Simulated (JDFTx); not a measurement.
# Energy of MgS along an even scaling of the cell

System: MgS (Fm-3m, 2 atoms in the cell).
Method: Kohn-Sham DFT of a periodic cell, RPBE, PseudoDojo-SR-PBE-0.5-standard, no spin polarisation (JDFTx 1.7.0 (patched build)).

The 7 runs differ only in the geometry, by an even scaling of the cell at fixed fractional positions. The structure derives from an entry of the Crystallography Open Database.

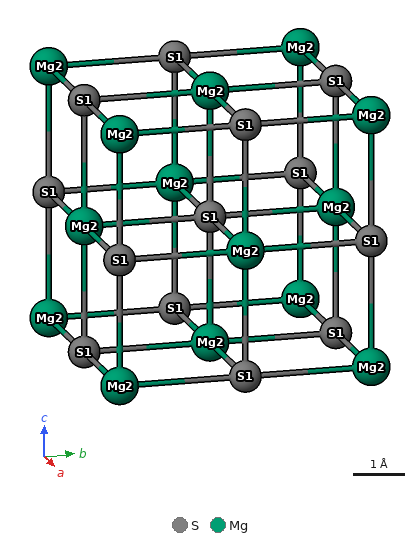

Figure 1. The structure of run 4 (ball-and-stick view of the cell 4 times as large as that of the calculation, set on its symmetry axes, seen slightly off an axis; atoms are numbered from 1 in the order of the input).

## Input file of run 4
```
include MgS.lattice
coords-type Lattice
include MgS.ionpos

ion-species pseudo/S.upf
ion-species pseudo/Mg.upf
elec-cutoff 42 336
elec-ex-corr gga-x-rpbe gga-c-pbe
kpoint-folding 9 9 9
elec-smearing Fermi 0.0018374661
elec-n-bands 14
electronic-SCF nIterations 100 energyDiffThreshold 1e-09
electronic-minimize nIterations 30 energyDiffThreshold 1e-7
forces-output-coords Cartesian

dump-name run.$VAR
dump End Ecomponents EigStats BandEigs Kpoints Forces Stress
```

## File MgS.lattice of run 4
```
lattice \
    0.0000000000     4.9164059721     4.9164059721 \
    4.9164059721     0.0000000000     4.9164059721 \
    4.9164059721     4.9164059721     0.0000000000
```

## File MgS.ionpos of run 4
```
ion S      0.5000000000     0.5000000000     0.5000000000 1
ion Mg     0.0000000000     0.0000000000     0.0000000000 1
```

Command:
```bash
jdftx -c 1 -i MgS.in -o MgS.out
```

Run 6 differs from it as follows:
```diff
-    0.0000000000     4.9164059721     4.9164059721 \
-    4.9164059721     0.0000000000     4.9164059721 \
-    4.9164059721     4.9164059721     0.0000000000
+    0.0000000000     4.9811029436     4.9811029436 \
+    4.9811029436     0.0000000000     4.9811029436 \
+    4.9811029436     4.9811029436     0.0000000000
```

## Results, with one run withheld

```tsv
run	volume per atom (Å³)	free energy per atom, from the lowest run given (meV)	pressure (GPa)	gap on the mesh (eV)
1	16.553	45.30	8.91	3.23
2	16.905	28.02	6.81	3.18
3	17.257	15.14	4.90	3.14
4	17.609	6.26	3.18	3.09
5	17.962	0.99	1.61	3.05
6	18.314	?	?	?
7	18.666	0.00	−1.10	2.96
```

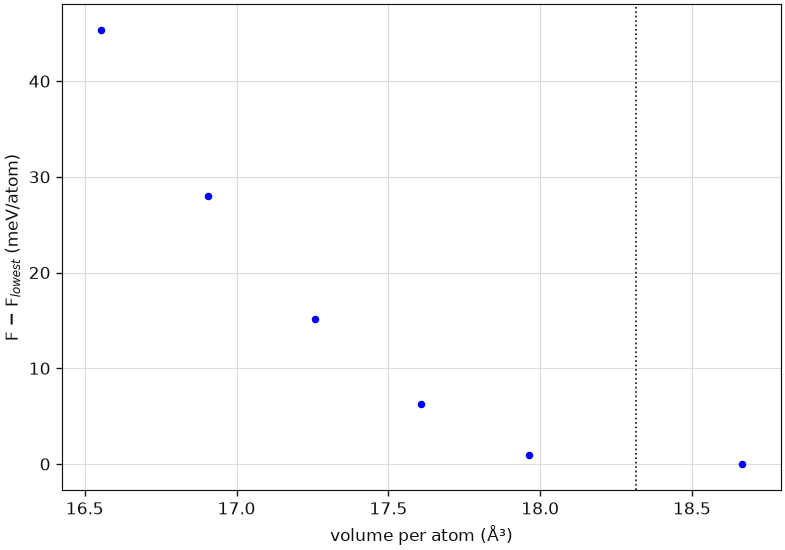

Figure 2. Free energy per atom of the runs given; the dotted line marks run 6.

Estimate the energy of run 6 from the others.

A cubic polynomial in V^(−2/3) (the Birch–Murnaghan form), fitted to the 6 runs given, misses them by under 0.01 meV per atom. With x = V^(−2/3) − 0.14853 Å⁻², it reads F = 9.3306 + 4247.3 x + 4.3619e+05 x² + 1.4206e+05 x³ (meV per atom). At run 6 it gives −0.99 meV per atom, and the run itself gives −0.99. The slope of the fit gives a pressure −dF/dV of 0.20 GPa there, and the run prints 0.19 GPa. The fit has its minimum at 18.367 Å³ per atom, where V d²F/dV² gives 69.5 GPa: the bulk modulus at this level, since symmetry fixes the shape and the positions. The gap on the mesh goes, without turning, from 3.23 eV in run 1 to 2.96 eV in run 7; run 6 has 3.00 eV. These are gaps of this functional on this mesh, which can miss the band edges; they aren't the measured gap.

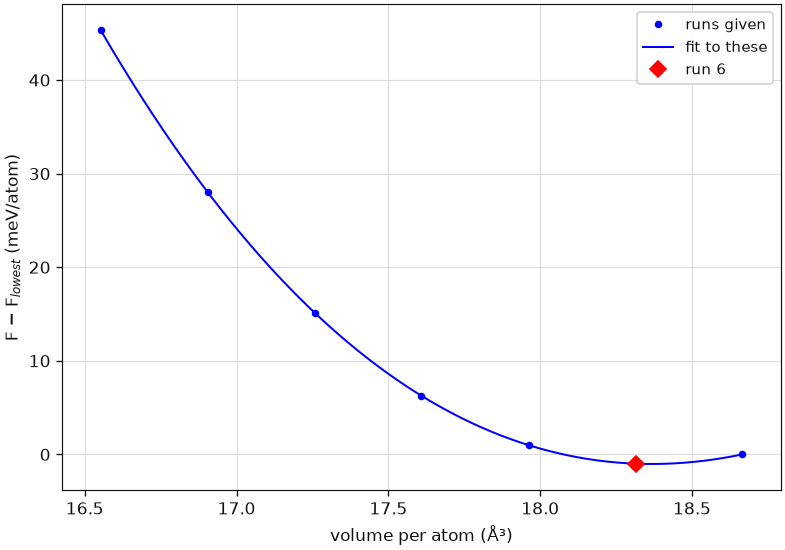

Figure 3. The fit and the withheld run.

## Some lines of the output (run 6)
```
[...]
unit cell volume = 247.176
     Etot =      -69.8081676676175960
        F =      -69.8081676676175960
	HOMO-LUMO gap: +0.110402
	Optical gap  : +0.131334 at state 0 ( [ +0.000000 +0.000000 +0.000000 ] spin 0 )
```

Time and hardware: 7 timed runs behind this (RPBE equation of state; inputs of 2 atoms) took 64 s to 1.8 min of wall time each (median 1.8 min), on one thread of Arm Neoverse V1. The hosts were shared with other jobs, which can slow a run.
